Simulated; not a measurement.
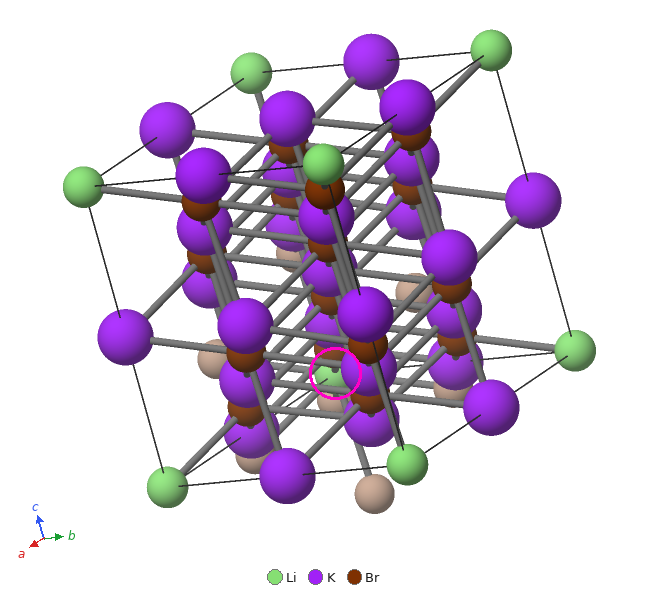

Structure drawing (ball-and-stick), viewed slightly off an axis. Thin lines show the simulation cell, with boundary atoms drawn in all their periodic places. The neighbours of the ringed atom that lie outside the box are added in fainter colours.

The composition is K$_{15}$LiBr$_{16}$.

### How many neighbours does K have, and of what kind?

Eight Br in a cubic arrangement.

### How do the bonded atoms link up through the crystal?

The bonds build a three-dimensional framework.

The structure comes from a structure listed in the Materials Project, repeated into a supercell with a point defect put in. The atoms were relaxed in a fixed cell with the program, DFT, PBE, plane-wave PAW, scalar-relativistic.

The run behind this (32 atoms in its input) took 54 s of wall time on one thread of Intel Xeon 6975P-C (Granite Rapids). The host was shared with other jobs. The program was a development build.
